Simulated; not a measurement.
# Geometry relaxation, with input and output: MnB$_{23}$N$_{24}$ (part 2 of 4)

Continued. System: MnB$_{23}$N$_{24}$ (defect cell, 48 atoms in the cell). Method: DFT PBE, scalar-relativistic, plane waves, PAW, spin-polarised; cutoff 420 eV, 2×2×2 k-mesh, Gaussian smearing of 0.01 eV, collinear spins. The structure derives from a Materials Project entry. It belongs to a series of runs on one base structure; here: Mn on a B site (c), charge +0, atoms relaxed at the host's cell.

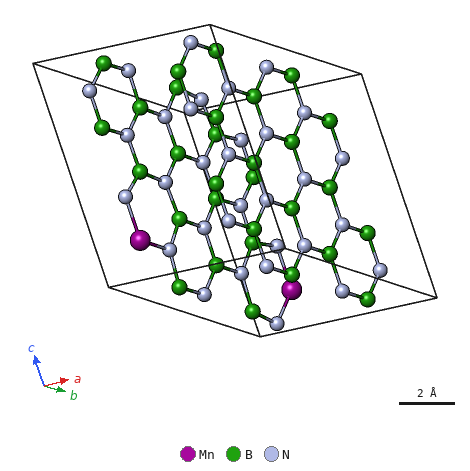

**Figure 1.** The geometry at step 5 of the log (ball-and-stick view of the cell of the calculation, seen at an oblique angle).

### Output, continued
```
Per-site moments (μB) at R_I (Å): [(1.4139525709551806, 0.6980954260822476), (0.0022599134059969744, 0.5922416973591377), (0.008773260005772223, 0.5802538003991798), (0.008773260005772403, 0.58025380039918), (0.0022599134059969363, 0.5922416973591376), (0.008773260005772415, 0.5802538003991798), (0.0009364893048728876, 0.5856063428891788), (0.002259913405996982, 0.5922416973591376), (0.0009364893048728793, 0.5856063428891782), (0.008773260005772065, 0.5802538003991794), (0.008773260005772094, 0.5802538003991802), (0.008773260005772252, 0.5802538003991801), (7.2660257665072356e-6, 0.5973173757356797), (-3.076593872499437e-6, 0.5981110615005735), (2.547187272181983e-6, 0.5979488042405996), (-3.076593872554455e-6, 0.598111061500574), (2.547187272234971e-6, 0.5979488042405994), (7.266025766517594e-6, 0.5973173757356796), (2.5471872722850494e-6, 0.5979488042405997), (2.5471872722139422e-6, 0.5979488042405994), (2.547187272257981e-6, 0.5979488042405998), (2.547187272196347e-6, 0.5979488042405994), (-3.0765938725233797e-6, 0.5981110615005738), (7.2660257664967866e-6, 0.5973173757356799), (-0.0006575079262472832, 0.5973173757356796), (1.5462095787841057e-5, 0.5984232516161062), (6.0860788658658845e-6, 0.5979488042405996), (6.08607886586887e-6, 0.5979488042405994), (1.546209578785125e-5, 0.5984232516161058), (6.086078865895273e-6, 0.5979488042405997), (9.231553527578394e-6, 0.5985523684336057), (1.5462095787904737e-5, 0.5984232516161052), (9.231553527567503e-6, 0.5985523684336052), (6.086078865817306e-6, 0.5979488042405994), (6.086078865869494e-6, 0.5979488042405994), (6.086078865895968e-6, 0.5979488042405998), (-0.015667246110069602, 0.5802538003991794), (-0.0032695447257127734, 0.5922416973591377), (-0.0006718905815087036, 0.5856063428891792), (-0.003269544725712804, 0.5922416973591376), (-0.0006718905815087026, 0.5856063428891782), (-0.015667246110069664, 0.5802538003991798), (-0.0006718905815086949, 0.5856063428891788), (-0.0006718905815086194, 0.5856063428891788), (-0.0006718905815086847, 0.585606342889179), (-0.0006718905815086624, 0.5856063428891793), (-0.003269544725712739, 0.5922416973591376), (-0.015667246110069685, 0.5802538003991801)]
Free energy (F): -16753.871426 eV
Harris-Foulkes:  -16753.871426 eV  (|F-HF|=7.31e-10)
Internal energy: -16753.871426 eV  (E = F + TS)
E sigma→0 (E₀):  -16753.871426 eV
Fermi energy:    5.395726 eV
--- Per-component energies (eV) ---
  E_band       = -1222.685460
  E_kinetic    = 4668.590706
  E_local      = -15086.849494  (includes V_loc(G=0)·N_el)
  E_nonlocal   = 1620.852959
  E_hartree    = 5635.244659
  E_xc         = -2295.807982
  E_vxc        = -2854.144354  (∫ρ·V_xc dr)
  E_paw        = -6184.195899  (= ΣΔE_a)
  E_vpaw       = -841.625847  (= ΣTr[D̂ρ^β])
  E_aug_tail   = 0.002369  (compensation charges beyond the density's cutoff)
  E_ewald      = -5111.708744
  E_smearing   = -0.000000  (= −TS)
  E_closure    = -0.000000  (closes the sum)
  Σ components = -16753.871426   (vs F -16753.871426, Δ=0.00e0)
--- Forces (eV/Å), atoms counted from 1 ---
  atom   1  Mn    -0.00000000     0.00000000     0.00000000
  atom   2  B      0.00078791    -0.00045490    -0.00000000
  atom   3  B      0.00468889    -0.01194234     0.00000000
  atom   4  B     -0.00799793     0.01003186     0.00000000
  atom   5  B      0.00000000     0.00090980    -0.00000000
  atom   6  B      0.00799793     0.01003186     0.00000000
  atom   7  B     -0.00000000     0.00000000     0.00000000
  atom   8  B     -0.00078791    -0.00045490     0.00000000
  atom   9  B      0.00000000    -0.00000000     0.00000000
  atom  10  B      0.01268681     0.00191047     0.00000000
  atom  11  B     -0.01268681     0.00191047     0.00000000
  atom  12  B     -0.00468889    -0.01194234     0.00000000
  atom  13  B      0.00055577    -0.00032087    -0.00000000
  atom  14  B     -0.00005605     0.00003236    -0.00000000
  atom  15  B      0.00039331    -0.00026504     0.00000000
  atom  16  B      0.00005605     0.00003236    -0.00000000
  atom  17  B     -0.00003288     0.00047313    -0.00000000
  atom  18  B      0.00000000     0.00064175     0.00000000
  atom  19  B      0.00003288     0.00047313     0.00000000
  atom  20  B     -0.00042618    -0.00020809     0.00000000
  atom  21  B     -0.00039331    -0.00026504     0.00000000
  atom  22  B      0.00042618    -0.00020809     0.00000000
  atom  23  B     -0.00000000    -0.00006472     0.00000000
  atom  24  B     -0.00055577    -0.00032087     0.00000000
  atom  25  N      0.00000000    -0.00000000     0.00000000
  atom  26  N     -0.00034148     0.00019715    -0.00000000
  atom  27  N      0.00034151     0.00035682     0.00000000
  atom  28  N      0.00047977     0.00011734    -0.00000000
  atom  29  N     -0.00000000    -0.00039431    -0.00000000
  atom  30  N     -0.00047977     0.00011734     0.00000000
  atom  31  N      0.00000000    -0.00000000    -0.00000000
  atom  32  N      0.00034148     0.00019715     0.00000000
  atom  33  N      0.00000000    -0.00000000     0.00000000
  atom  34  N     -0.00013826    -0.00047416    -0.00000000
  atom  35  N      0.00013826    -0.00047416     0.00000000
  atom  36  N     -0.00034151     0.00035682    -0.00000000
  atom  37  N     -0.00052504     0.00030313    -0.00000000
  atom  38  N     -0.00264434     0.00152671     0.00000000
  atom  39  N     -0.00232946     0.00139276     0.00000000
  atom  40  N      0.00264434     0.00152671     0.00000000
  atom  41  N      0.00004143    -0.00271375     0.00000000
  atom  42  N     -0.00000000    -0.00060627     0.00000000
  atom  43  N     -0.00004143    -0.00271375    -0.00000000
  atom  44  N      0.00237089     0.00132099    -0.00000000
  atom  45  N      0.00232946     0.00139276     0.00000000
  atom  46  N     -0.00237089     0.00132099     0.00000000
  atom  47  N     -0.00000000    -0.00305342     0.00000000
  atom  48  N      0.00052504     0.00030313     0.00000000
  max |Σ_I F_I| component: 2.55e-17 eV/Å
--- Band table (eV; the first three rows and the last of 8) ---
  k-point 0 ↑: bands = ["-75.7256", "-45.0463", "-45.0463", "-43.5493", "-15.0818", "-14.6655", "-13.7720", "-13.7720", "-13.7285", "-13.4741", "-13.4741", "-13.1826", "-13.1763", "-13.1763", "-13.1598", "-13.1598", "-13.1444", "-12.7629", "-12.0403", "-11.9354", "-11.9354", "-11.6125", "-11.6125", "-11.6080", "-11.3122", "-11.3122", "-11.0393", "-11.0369", "-6.4533", "-6.4533", "-5.9099", "-5.9071", "-5.9071", "-5.8495", "-5.1560", "-5.1560", "-5.0862", "-4.9132", "-4.9132", "-4.2098", "-4.2098", "-3.6409", "-3.6152", "-3.6152", "-3.1084", "-2.7998", "-2.7998", "-2.7596", "-2.5663", "-2.5651", "-2.5651", "-2.5634", "-2.5611", "-2.5611", "-2.0817", "-2.0180", "-1.9737", "-1.6937", "-1.6937", "-1.6821", "-1.6821", "-1.6432", "-1.1810", "-1.1810", "-1.1800", "-1.1580", "-1.1580", "-0.9699", "-0.9676", "-0.9676", "-0.9665", "-0.9637", "-0.9637", "-0.8181", "-0.7157", "-0.7157", "-0.2787", "-0.1584", "-0.1584", "-0.1354", "-0.1016", "-0.1016", "0.1386", "0.1386", "0.2219", "0.4101", "0.9280", "0.9280", "1.2276", "1.2276", "1.5945", "1.5945", "1.8924", "2.0392", "2.0392", "2.1075", "2.3259", "2.3259", "2.9348", "2.9431", "4.3018", "4.3018", "4.4059", "5.6498", "5.6498", "7.2233", "7.3613", "7.3851", "7.4954", "7.4954", "7.6088", "7.6088", "7.7783", "7.9242", "7.9242", "9.4534", "9.7664", "9.7664", "9.7721", "9.7971", "9.7971", "10.3140", "10.3267", "10.4908", "10.4908", "10.6224", "10.7158", "10.7158", "10.7317", "11.2708", "11.2708", "11.3944", "11.5010", "11.5010", "12.1629", "12.3873", "12.3873", "12.4108", "12.7521", "12.8127", "12.8127", "13.3436", "14.2911", "14.3955", "14.3955", "14.4355", "14.4355", "14.4806", "14.4806", "14.6229", "14.6229", "14.6589"]
  k-point 1 ↑: bands = ["-75.7256", "-45.0463", "-45.0463", "-43.5493", "-14.7890", "-14.6056", "-14.2810", "-14.2621", "-14.0051", "-13.7324", "-13.5238", "-13.5195", "-12.7985", "-12.6642", "-12.6209", "-12.4933", "-12.2649", "-12.2638", "-12.2541", "-12.2494", "-11.9246", "-11.8702", "-11.8481", "-11.7315", "-11.7277", "-11.4458", "-11.3790", "-11.3625", "-6.1124", "-5.8830", "-5.6089", "-5.5972", "-5.5802", "-5.1692", "-5.1326", "-4.9389", "-4.7386", "-4.6493", "-4.6490", "-4.6465", "-4.6368", "-4.6301", "-4.6147", "-4.2115", "-3.8005", "-3.3227", "-2.9146", "-2.9129", "-2.8854", "-2.5495", "-2.5278", "-2.5136", "-2.4385", "-2.3801", "-2.1457", "-2.1430", "-2.1354", "-2.0229", "-1.8584", "-1.6443", "-1.6137", "-1.5459", "-1.4453", "-1.2528", "-1.2518", "-1.2386", "-1.2383", "-1.0224", "-1.0138", "-0.9746", "-0.6304", "-0.5307", "-0.5132", "-0.4389", "-0.2233", "-0.0779", "-0.0099", "-0.0088", "0.1163", "0.1306", "0.2634", "0.4339", "0.5554", "0.6184", "0.8274", "0.8361", "0.8981", "0.9584", "1.0315", "1.0707", "1.1482", "1.2137", "1.2348", "1.4616", "1.8396", "1.8500", "1.9736", "2.2539", "2.4098", "2.4263", "4.1593", "4.2130", "4.4116", "5.6406", "5.6475", "7.3571", "7.7485", "7.7999", "7.8852", "8.1517", "8.1662", "8.3609", "8.6506", "8.6534", "8.6687", "8.8527", "8.9512", "9.1167", "9.1270", "9.1897", "9.2475", "9.2885", "9.3700", "9.5782", "10.3703", "10.7462", "10.8735", "10.9044", "11.2310", "11.3729", "11.3809", "11.4452", "11.5304", "12.1259", "12.3821", "12.7364", "12.7504", "12.9281", "13.1568", "13.2106", "13.3699", "13.4456", "13.6052", "13.6455", "13.6814", "13.7488", "13.9300", "14.0110", "14.0860", "14.1266", "14.1631", "14.1957"]
  k-point 2 ↑: bands = ["-75.7256", "-45.0463", "-45.0463", "-43.5493", "-15.0810", "-14.6666", "-13.7717", "-13.7717", "-13.7281", "-13.4734", "-13.4734", "-13.1831", "-13.1769", "-13.1769", "-13.1606", "-13.1606", "-13.1440", "-12.7635", "-12.0403", "-11.9354", "-11.9354", "-11.6127", "-11.6127", "-11.6081", "-11.3123", "-11.3123", "-11.0393", "-11.0369", "-6.4534", "-6.4534", "-5.9099", "-5.9073", "-5.9073", "-5.8499", "-5.1556", "-5.1556", "-5.0864", "-4.9136", "-4.9136", "-4.2100", "-4.2100", "-3.6411", "-3.6154", "-3.6154", "-3.1087", "-2.8002", "-2.8002", "-2.6049", "-2.5670", "-2.5659", "-2.5659", "-2.5628", "-2.5619", "-2.5619", "-2.2691", "-2.0181", "-1.9738", "-1.6941", "-1.6941", "-1.6825", "-1.6825", "-1.6435", "-1.1814", "-1.1814", "-1.1804", "-1.1113", "-1.1113", "-0.9701", "-0.9676", "-0.9674", "-0.9674", "-0.9629", "-0.9629", "-0.7197", "-0.5964", "-0.5964", "-0.2528", "-0.2434", "-0.2434", "-0.2175", "-0.2175", "-0.1976", "0.1386", "0.1386", "0.2236", "0.3039", "0.9278", "0.9278", "1.2339", "1.2339", "1.5940", "1.5940", "1.9504", "2.0391", "2.0391", "2.0453", "2.3178", "2.3178", "2.9385", "2.9438", "4.2976", "4.2976", "4.4860", "5.6494", "5.6494", "7.2069", "7.3949", "7.5910", "7.5910", "7.6572", "7.6572", "7.7043", "7.7136", "7.7136", "8.4361", "8.6278", "9.4846", "10.1710", "10.1949", "10.1949", "10.2896", "10.2896", "10.2973", "10.3169", "10.3169", "10.3251", "10.4455", "10.4455", "10.6603", "12.0726", "12.0726", "12.1551", "12.1551", "12.1988", "12.1988", "12.2133", "12.2277", "12.3016", "12.3016", "12.4749", "12.6276", "12.6326", "12.6326", "12.6842", "12.6842", "12.9248", "14.1939", "14.4795", "14.4795", "14.4882", "14.4927", "14.5801"]
  k-point 3 ↓: bands = ["-73.7748", "-43.3823", "-43.3823", "-41.1552", "-14.7815", "-14.5958", "-14.2819", "-14.2633", "-13.9945", "-13.7218", "-13.5244", "-13.5207", "-12.7895", "-12.6587", "-12.6173", "-12.4908", "-12.2652", "-12.2641", "-12.2544", "-12.2501", "-11.9177", "-11.8640", "-11.8385", "-11.7320", "-11.7283", "-11.4391", "-11.3790", "-11.3628", "-6.1003", "-5.8452", "-5.5974", "-5.5806", "-5.5548", "-5.1630", "-5.1198", "-4.9324", "-4.7290", "-4.6496", "-4.6493", "-4.6469", "-4.6371", "-4.6303", "-4.6152", "-4.1940", "-3.7899", "-3.2927", "-2.9150", "-2.9133", "-2.8483", "-2.5439", "-2.5277", "-2.5139", "-2.4367", "-2.2100", "-2.1474", "-2.1446", "-2.0074", "-1.9179", "-1.8540", "-1.7530", "-1.7254", "-1.6402", "-1.2528", "-1.2518", "-1.2390", "-1.2384", "-1.2374", "-0.9686", "-0.8604", "-0.7974", "-0.7196", "-0.7155", "-0.5119", "-0.4183", "-0.1774", "-0.0098", "-0.0088", "0.1176", "0.1315", "0.2738", "0.5029", "0.5749", "0.6882", "0.7356", "0.8273", "0.8358", "1.0475", "1.0486", "1.0614", "1.0666", "1.0743", "1.0783", "1.3341", "1.6165", "1.8274", "1.8319", "2.0111", "2.3381", "2.3906", "2.4172", "5.1509", "6.0938", "6.1698", "6.4090", "6.4149", "7.4641", "7.7350", "7.7664", "8.3700", "8.4249", "8.6274", "8.6289", "8.6827", "8.9689", "8.9775", "9.0749", "9.1131", "9.1141", "9.1237", "9.1349", "9.1412", "9.1445", "9.3976", "9.7140", "9.9655", "10.0139", "10.0744", "10.3366", "10.8683", "12.4055", "12.4216", "12.4721", "12.5169", "12.5692", "12.5797", "12.5869", "12.6173", "12.6352", "12.7763", "12.8399", "13.1937", "13.4995", "13.7953", "13.8418", "13.8607", "13.8658", "13.9267", "13.9502", "13.9608", "13.9861", "14.0106", "14.0876"]
```

A run of the PBE relaxation behind this (48 atoms in its input) took 1.9 min of wall time on 4 threads of Arm Neoverse V1, with a peak memory of 2.1 GiB. The command was `dft run input.yaml --threads 4 --pin off --max-ram 6144MiB --backend cpu --events-out ev --progress --plain --runs-dir out`. The machine was shared, so the time is rough. The program was a development build.
